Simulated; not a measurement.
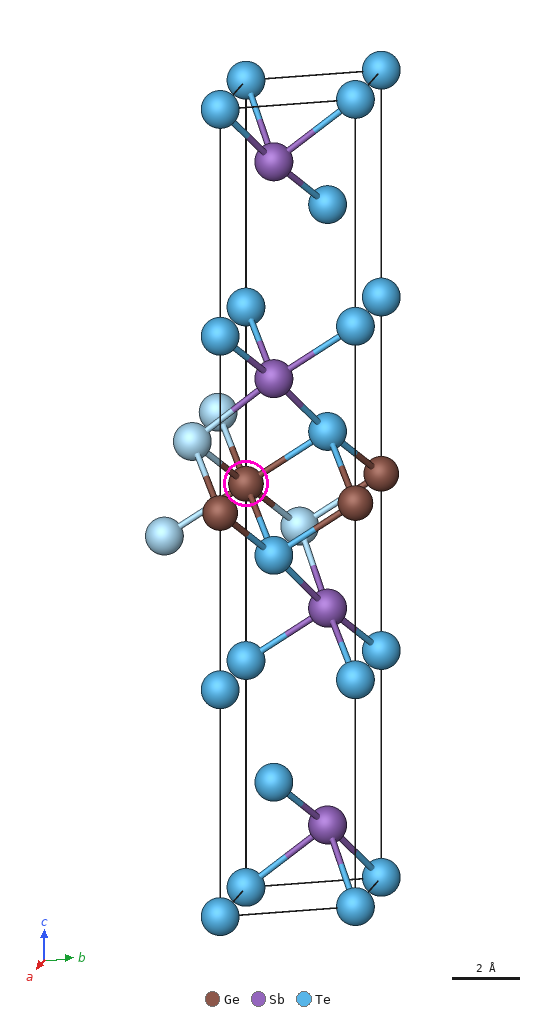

A ball-and-stick picture of a crystal structure, seen slightly off an axis. The parallelepiped is the conventional unit cell. The neighbours of the ringed atom that lie outside the box are added in fainter colours.

The bonds drawn are Ge–Te up to 3.35 Å, Sb–Te up to 3.60 Å (cut-off distances).

Q: What is the formula unit?

A: GeSb₄Te₇. The cell holds 1 Ge, 4 Sb, 7 Te, counting shared atoms by their share.

Q: Identify the circled atom and its coordination.

A: It is the only germanium atom in the cell, bonded to six Te in an octahedral arrangement at about 3.0 Å.

Q: Identify the Bravais lattice.

A: Primitive hexagonal lattice; the crystal system is trigonal.

Q: Determine the space group.

A: P-3m1 (No. 164).

Q: What extended units do the bonds make?

A: The bonds build GeSb2Te4 and Sb2Te3 layers parallel to (001).

Its origin is a structure listed in the Materials Project. Earlier steps of the study, as a rule a relaxation of our own, may have changed the cell and positions, so they can lie some per cent off the listed ones. It went into a calculation with the program.

Timing: a run of the PBEsol single point behind this (12 atoms in its input) took 40 s of wall time on 2 threads of Intel Xeon 6975P-C (Granite Rapids), with a peak memory of 1.5 GiB. The host was shared, so the time is rough. The program was a development build.
